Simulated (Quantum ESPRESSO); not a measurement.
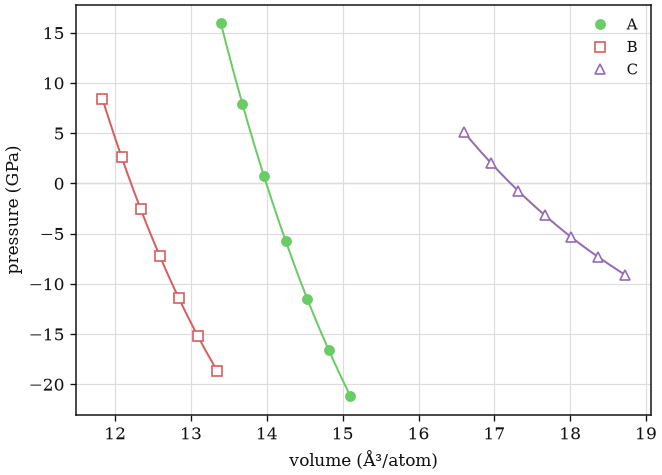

The plot gives the computed pressure against volume, with one curve for each compound, for HfC, Tc and TiAs (all in space group P6_3/mmc (No. 194)). The labels are replaced by letters.

Computed with Quantum ESPRESSO 7.5: plane-wave DFT, no spin polarisation; energies at scaled volumes of the given cell, shape and fractions fixed, counted from the fit's minimum, third-order Birch-Murnaghan fit. Level: PBEsol.

- occupations: Fermi–Dirac
- smearing width: 0.05 eV
- potentials: GBRV 1.5 PBEsol
- wave cutoff: 612.3 eV
- density cutoff: 4898 eV

> Which letter stands for which compound?

A: Tc; B: HfC; C: TiAs.

Keep in mind: shape and atomic fractions are frozen while scaling, which makes layered, chain and framework solids too stiff.

Run times: 3 timed runs behind this (PBEsol equation of state; inputs of 4 atoms) took 2.2 to 2.9 min of wall time each, on 2 MPI ranks of Arm Neoverse V1 or Arm Neoverse V2. The hosts were shared with other jobs.
